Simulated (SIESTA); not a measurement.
# A series of single points on PtRh

System: PtRh (R-3m, 2 atoms in the cell).
Method: Kohn-Sham DFT of a periodic cell, LDA, PseudoDojo 0.4 standard, converted to PSML, no spin polarisation (SIESTA 5.4.2).

The 7 runs differ only in the geometry, by an even scaling of the cell at fixed fractional positions. The structure derives from a Materials Project entry.

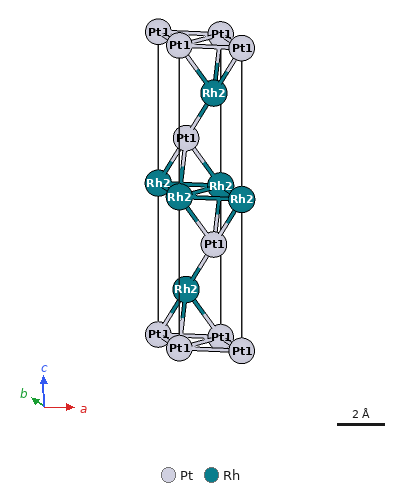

Figure 1. The structure of run 4 (ball-and-stick view of the cell 3 times as large as that of the calculation, set on its symmetry axes, seen slightly off an axis; atoms are numbered from 1 in the order of the input). An atom can appear more than once, as a periodic image.

**Input of run 4**
```
SystemName                      PtRh
SystemLabel                     PtRh
NumberOfSpecies                 2
NumberOfAtoms                   2
%block ChemicalSpeciesLabel
  1  78 Pt
  2  45 Rh
%endblock ChemicalSpeciesLabel

LatticeConstant                 1.0 Ang
%block LatticeVectors
     1.3702606570     0.7911203592     4.4762400203
    -1.3702606570     0.7911203592     4.4762400203
     0.0000000000    -1.5822407183     4.4762400203
%endblock LatticeVectors
AtomicCoordinatesFormat         Fractional
%block AtomicCoordinatesAndAtomicSpecies
     0.0000000000     0.0000000000     0.0000000000  1  Pt
     0.5000000000     0.5000000000     0.5000000000  2  Rh
%endblock AtomicCoordinatesAndAtomicSpecies

%block kgrid.MonkhorstPack
   11   0   0  0.0
    0  11   0  0.0
    0   0  11  0.0
%endblock kgrid.MonkhorstPack
XC.Functional                   LDA
XC.Authors                      PW92
PAO.BasisSize                   DZP
PAO.EnergyShift                 0.003 Ry
Mesh.Cutoff                     800 Ry
OccupationFunction              FD
ElectronicTemperature           0.05 eV
MaxSCFIterations                120
SCF.MustConverge                false
SCF.Mixer.Method                Pulay
SCF.Mixer.Weight                0.25
SCF.Mixer.History               8
SCF.DM.Tolerance                5.0e-05
SCF.H.Tolerance                 1.0e-03 eV
WriteForces                     true
Charge.Mulliken                 end
%block PAO.Basis
  Pt 5
  n=5 0 2
    2.732 0.000
  n=6 0 2
    7.210 0.000
  n=5 1 2
    3.260 0.000
  n=6 1 1
    7.210
  n=5 2 2
    5.681 0.000
  Rh 5
  n=4 0 2
    2.902 0.000
  n=5 0 2
    8.262 0.000
  n=4 1 2
    3.320 0.000
  n=5 1 1
    8.262
  n=4 2 2
    5.624 0.000
%endblock PAO.Basis
```

Command:
```bash
siesta PtRh.fdf > PtRh.out 2>&1
```

Run 3 differs from it as follows:
```diff
-     1.3702606570     0.7911203592     4.4762400203
-    -1.3702606570     0.7911203592     4.4762400203
-     0.0000000000    -1.5822407183     4.4762400203
+     1.3610639997     0.7858106666     4.4461972358
+    -1.3610639997     0.7858106666     4.4461972358
+     0.0000000000    -1.5716213331     4.4461972358
```

**Results, with one run withheld**

```csv
run,volume per atom (Å³),"free energy per atom, from the lowest run given (meV)",pressure (GPa)
1,13.684,16.02,12.66
2,13.975,0.00,5.17
3,14.266,?,?
4,14.557,4.77,−7.34
5,14.848,23.00,−12.60
6,15.140,50.09,−17.10
7,15.431,84.86,−21.07
```

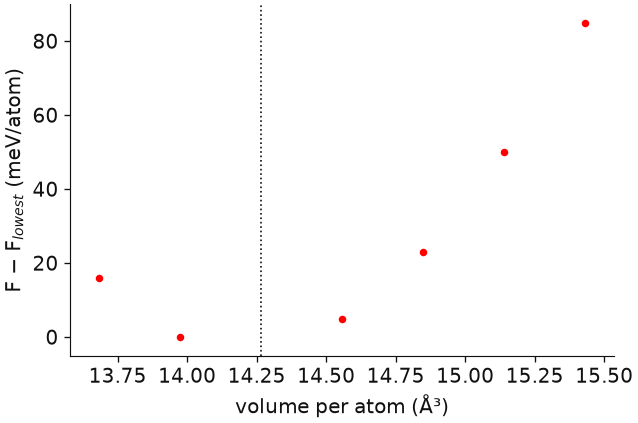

Figure 2. Free energy per atom of the runs given; the dotted line marks run 3.

What should run 3 give?

A cubic polynomial in V^(−2/3) (the Birch–Murnaghan form), fitted to the 6 runs given, misses them by at most 0.07 meV per atom. With x = V^(−2/3) − 0.16753 Å⁻², it reads F = 6.0903 − 6388.5 x + 1.0439e+06 x² + 3.3315e+06 x³ (meV per atom). At run 3 it gives −3.28 meV per atom, and the run itself gives −3.28. The slope of the fit gives a pressure −dF/dV of −1.47 GPa there, and the run prints −1.40 GPa. The two needn't agree exactly: the fit is approximate, and the printed stress carries an error of its own. The fit has its minimum at 14.198 Å³ per atom, where V d²F/dV² gives 313 GPa. Cell shape and fractional positions are held, so this is the stiffness under even scaling; the relaxed bulk modulus wasn't computed.

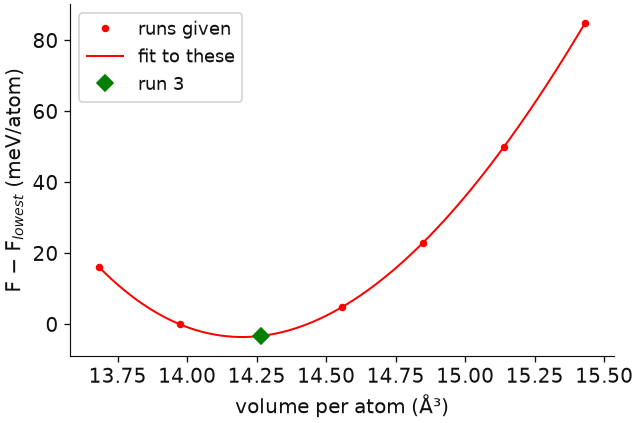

Figure 3. The fit and the withheld run.

**Some lines of the output (run 3)**
```
[...]
outcell: Cell volume (Ang**3)        :     28.5323
stepf: Fermi-Dirac step function
siesta: Etot    =     -6741.999612
siesta: FreeEng =     -6742.026629
        iscf     Eharris(eV)        E_KS(eV)     FreeEng(eV)     dDmax    Ef(eV) dHmax(eV)
siesta: E_KS(eV) =            -6747.8311
siesta: E_KS - E_eggbox =     -6747.8311
siesta: Etot    =     -6747.831087
siesta: FreeEng =     -6747.864832
siesta:         Fermi =      -4.141014
siesta: Cell volume =         28.532278 Ang**3
    Orbital volume contribution        =           2.146954 eV
```

Notes: Points of doubt noted for this run: mulliken charges of long orbitals. Spin–orbit coupling is left out, which matters for Pt. With a small basis of atomic orbitals these values can differ much from converged plane-wave results.

Cost: 7 timed runs behind this (LDA single point; inputs of 2 atoms) took 2.4 to 3.2 min of wall time each (median 2.6 min), on one thread of Intel Xeon 6975P-C (Granite Rapids). Launch command of the longest: `siesta < PtRh.fdf > PtRh.out 2>&1`. The hosts were shared with other jobs, which can slow a run.
